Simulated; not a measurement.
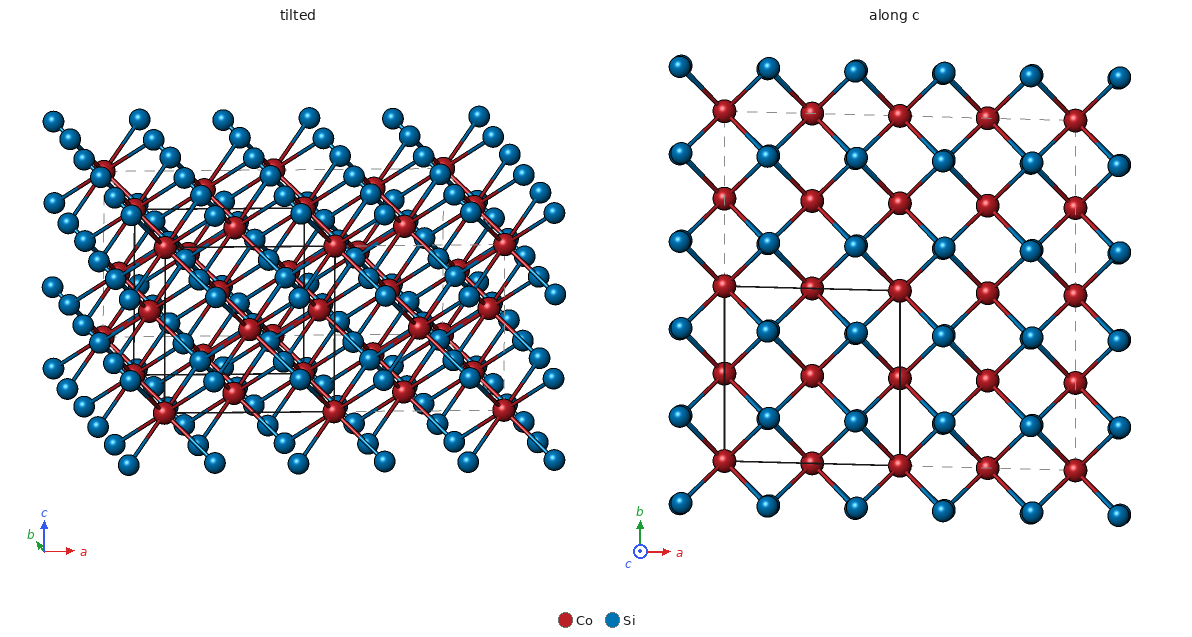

We look at a ball-and-stick model of the crystal slightly off an axis and along the c axis. A 2×2×1 array of cells is drawn; the drawn cell (a repeat of the simulation cell) has the solid edges. Some neighbours outside the box are added.

CoSi₂, a = 5.34 Å, b = 5.32 Å, c = 5.32 Å, α = 91.70°, β = 91.49°, γ = 91.49°.

Method used: unnamed code, DFT LDA, scalar-relativistic, plane waves, PAW. It ran with plane waves up to 420 eV, k-points about 0.22 Å⁻¹ apart, Gaussian smearing of 0.1 eV, no spin polarisation (a spin-restricted run, not always the ground state).

What does the calculation say: metal or gapped?

Answer. No gap: in this calculation bands cross the Fermi level.

Under what pressure is the structure?

Answer. The computed pressure is -5.7 GPa (stretched: it would shrink). The stress isn't hydrostatic: its largest component is 8.6 GPa in size.

The initial geometry was a structure based on an entry of the Materials Project. The cell was then strained or its atoms displaced on purpose. It went into a calculation with the program.

At this level of theory the run's own cell isn't at rest (stretched, at -6 GPa), so its distances can differ from those at equilibrium, the more so the softer the solid.

Timing: the LDA single point behind this (3 atoms in its input) took 2.6 s of wall time on 4 threads of Intel Xeon Platinum 8259CL (Skylake/Cascade Lake), with a peak memory of 0.5 GiB. The command was `dft run input.yaml --threads 4 --pin off --max-ram 8192MiB --backend cpu --events-out ev --progress --plain --runs-dir out`. The host was shared, and the program was a development build.
